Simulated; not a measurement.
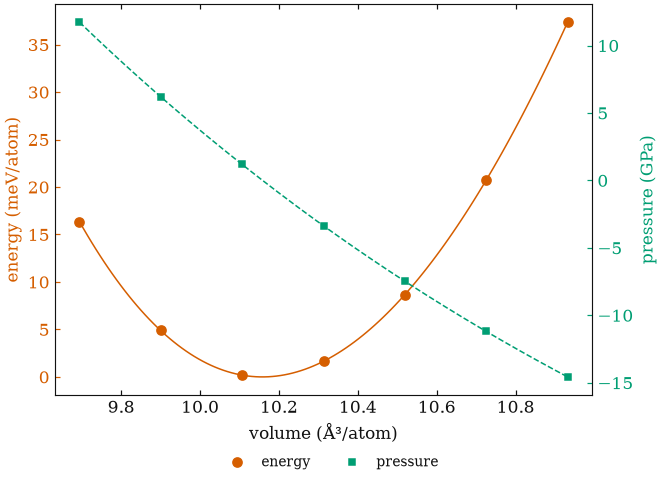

Plotted: energy and pressure against volume for SiC, space group P6_3mc (No. 186).

Cell as given: a = 3.076 Å, b = 3.076 Å, c = 10.071 Å, α = 90.00°, β = 90.00°, γ = 120.00°; 8 atoms.

Method: plane-wave DFT, no spin polarisation; energies at scaled volumes of the given cell, shape and fractions fixed, counted from the fit's minimum, third-order Birch-Murnaghan fit. Level: PBEsol with D3(BJ).

k mesh 10×10×3; occupations Fermi–Dirac; smearing width 0.05 eV; potentials built-in PAW; wave cutoff 420 eV; density cutoff 1680 eV.

The numbers behind the figure:

```json
{"volume (Å³/atom)": "9.69", "energy (meV/atom)": "16.36", "pressure (GPa)": "11.73"}
{"volume (Å³/atom)": "9.90", "energy (meV/atom)": "4.89", "pressure (GPa)": "6.19"}
{"volume (Å³/atom)": "10.11", "energy (meV/atom)": "0.19", "pressure (GPa)": "1.18"}
{"volume (Å³/atom)": "10.31", "energy (meV/atom)": "1.64", "pressure (GPa)": "-3.37"}
{"volume (Å³/atom)": "10.52", "energy (meV/atom)": "8.66", "pressure (GPa)": "-7.48"}
{"volume (Å³/atom)": "10.73", "energy (meV/atom)": "20.74", "pressure (GPa)": "-11.20"}
{"volume (Å³/atom)": "10.93", "energy (meV/atom)": "37.34", "pressure (GPa)": "-14.57"}
```

Limits of the calculation: the atomic fractions, and in a volume scan the shape, are frozen while scaling, which makes layered, chain and framework solids too stiff.

Timing: the PBEsol+D3(BJ) equation of state behind this (8 atoms in its input) took 12 s of wall time on 2 threads of Intel Xeon Platinum 8581C (Emerald Rapids). The host was shared, so the time is rough. The program was a development build.
